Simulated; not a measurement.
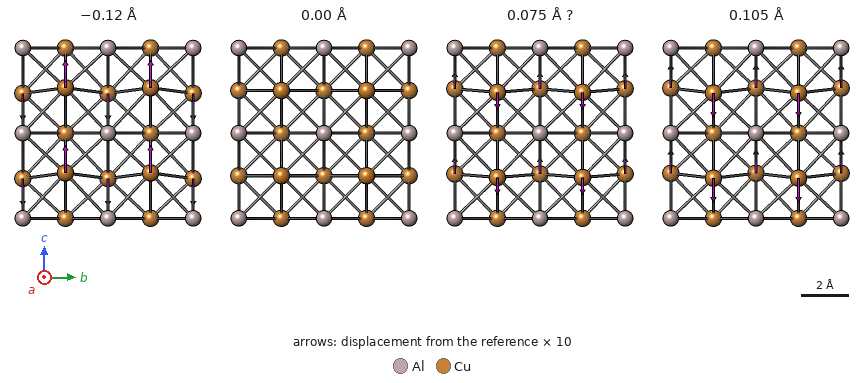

A scan of solid AlCu₃ (Pm-3m): a normal mode at the zone centre (one arbitrary combination within a set of 3 degenerate modes) is frozen in with the cell fixed, the amplitude being the largest displacement of an atom. A ball-and-stick model of the cell of the calculation, repeated 2 × 2 × 2 with one cell outlined, seen along the a axis. Purple arrows: displacements from the reference.

The calculation used DFT r2SCAN, scalar-relativistic, plane waves, PAW. Settings: plane-wave cutoff 500 eV; k-point mesh 14 × 14 × 14; occupations gaussian; smearing width 0.15 eV; no spin polarisation. Energies (free energies at the smearing named) are counted from the relaxed crystal.

| largest displacement (Å) | ΔE (meV/cell) |
| --- | --- |
| −0.120 | 94.0 |
| −0.060 | 23.3 |
| 0.000 | 0.0 |
| 0.015 | 1.5 |
| 0.030 | 5.8 |
| 0.045 | 13.1 |
| 0.075 | ? |
| 0.090 | 52.6 |
| 0.105 | 71.8 |

Q: Estimate the missing energy from the other rows, and compare with the calculation.

A: A straight line between the two neighbours gives 39.4 meV/cell. A cubic through the four nearest rows (0.030, 0.045, 0.090, 0.105) gives, with Lagrange weights, (−0.2000)(5.8) + (0.5000)(13.1) + (1.0000)(52.6) + (−0.3000)(71.8) = 36.5 meV/cell. The calculation gives 36.5 meV/cell, so the cubic is right to the digits shown and the straight line 2.9 meV/cell too high, as the curve bends upwards here.

The whole profile:

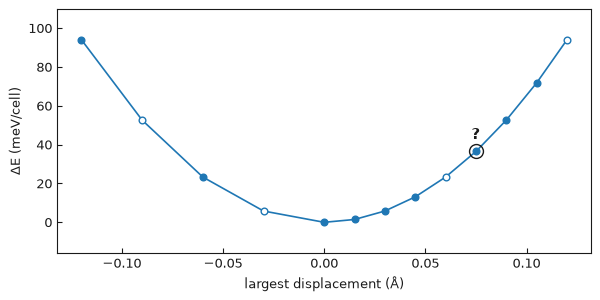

Wall-clock times, where recorded: r2SCAN single point (9 runs, 4 atoms), 26 to 48 s each on 1 to 2 threads; r2SCAN phonon run, 2.4 min on 2 threads. They ran on Arm Neoverse V2 or virtual AMD Turin (Zen 5). Launch command of the longest: `dft run input.yaml --threads 2 --pin off --max-ram 5120MiB --backend cpu --events-out ev --progress --plain --runs-dir out`. This isn't a like-for-like benchmark. The hosts were shared, so the times are rough. The program was a development build.
